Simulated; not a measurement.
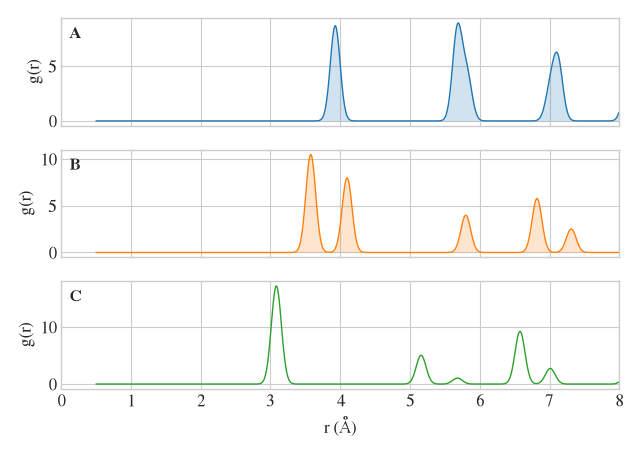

Partial pair correlation functions g(r) computed from the static structure of ZrSnTe, each distance broadened by a Gaussian of σ = 0.07 Å. Structure used: coordinates from a relaxation with DFT PBE, scalar-relativistic, plane waves, PAW.

```cif
data_structure
_symmetry_space_group_name_H-M 'P4/nmm:1'
_symmetry_Int_Tables_number 129
_cell_length_a 4.1039
_cell_length_b 4.1039
_cell_length_c 8.8001
_cell_angle_alpha 90.000
_cell_angle_beta 90.000
_cell_angle_gamma 90.000
_cell_volume 148.21
loop_
_atom_site_label
_atom_site_type_symbol
_atom_site_symmetry_multiplicity
_atom_site_Wyckoff_symbol
_atom_site_fract_x
_atom_site_fract_y
_atom_site_fract_z
_atom_site_occupancy
Zr1 Zr 2 c 0.50000 0.00000 0.26431 1
Sn1 Sn 2 a 0.00000 0.00000 0.00000 1
Te1 Te 2 c 0.50000 0.00000 0.61896 1
```

The panels are unlabelled. Name the pair for each.

panel A is Sn–Te (first distance 3.93 Å); panel B is Te–Te (first distance 3.58 Å); panel C is Zr–Te (first distance 3.08 Å).

Give the first two coordination shells of each pair (distances closer than 0.12 Å counted as one shell; neighbours averaged over all atoms of the first element).

```tsv
pair	first shell (Å)	neighbours in it	second shell (Å)	neighbours in the second
Sn–Te	3.93	4 Te per Sn	5.68	8
Te–Te	3.58	4 Te per Te	4.10	4
Zr–Te	3.08–3.12	5 Te per Zr	5.16	4
```

A run of the PBE cell relaxation behind this (6 atoms in its input) needed 74 s on one thread of Intel Xeon 6975P-C (Granite Rapids). Launch command: `dft run input.yaml --threads 1 --pin off --max-ram 2560MiB --backend cpu --events-out ev --progress --plain --runs-dir out`. The host was shared, so the time is rough. The program was a development build.
